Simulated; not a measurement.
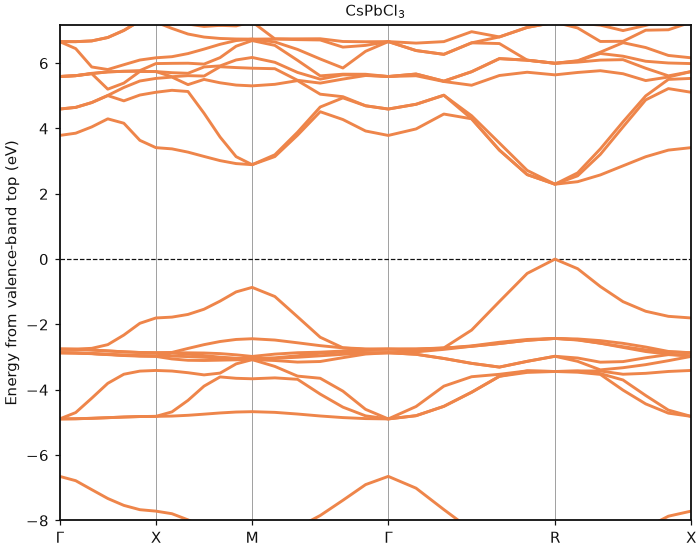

Band structure. Energies are counted from the top of the valence band. The path has few k points, so lines between them are rough.

**Which Bravais lattice do the labels of the path belong to?**

A simple cubic lattice: the path Γ–X–M–Γ–R–X runs through the special points of its Brillouin zone.

System: cubic perovskite-type CsPbCl₃, space group Pm-3m (No. 221), 5 atoms in the cell.

```cif
data_structure
_symmetry_space_group_name_H-M 'Pm-3m'
_symmetry_Int_Tables_number 221
_cell_length_a 5.6050
_cell_length_b 5.6050
_cell_length_c 5.6050
_cell_angle_alpha 90.000
_cell_angle_beta 90.000
_cell_angle_gamma 90.000
_cell_volume 176.09
loop_
_atom_site_label
_atom_site_type_symbol
_atom_site_symmetry_multiplicity
_atom_site_Wyckoff_symbol
_atom_site_fract_x
_atom_site_fract_y
_atom_site_fract_z
_atom_site_occupancy
Pb1 Pb 1 b 0.50000 0.50000 0.50000 1
Cs1 Cs 1 a 0.00000 0.00000 0.00000 1
Cl1 Cl 3 c 0.50000 0.00000 0.50000 1
```

r2SCAN, all-electron LAPW, no spin polarisation, no spin-orbit coupling, 5×5×5 k mesh, Fermi-Dirac smearing of 0.05 eV.

**Read off the fundamental gap and say whether it is direct.**

The bands leave a gap. The gap along this path is 2.29 eV and direct: both edges lie at R.

**What are the direct gaps at R, Γ and M?**

The direct gaps are 2.29 eV at R, 6.54 eV at Γ and 3.76 eV at M.

Spin-orbit coupling is left out, which matters for Pb. CsPbCl3 is cubic only at high temperature; at room temperature it is distorted.

Run time: the r2SCAN band structure behind this (5 atoms in its input) needed 11 s of wall time on 4 threads of AMD EPYC 7R13 (Zen 3), with a peak memory of 0.63 GiB. The command was `dft run input.yaml --threads 4 --pin off --max-ram 12288MiB --backend cpu --events-out ev --progress --plain --runs-dir out`. The host was shared, so the time is rough. The program was a development build.
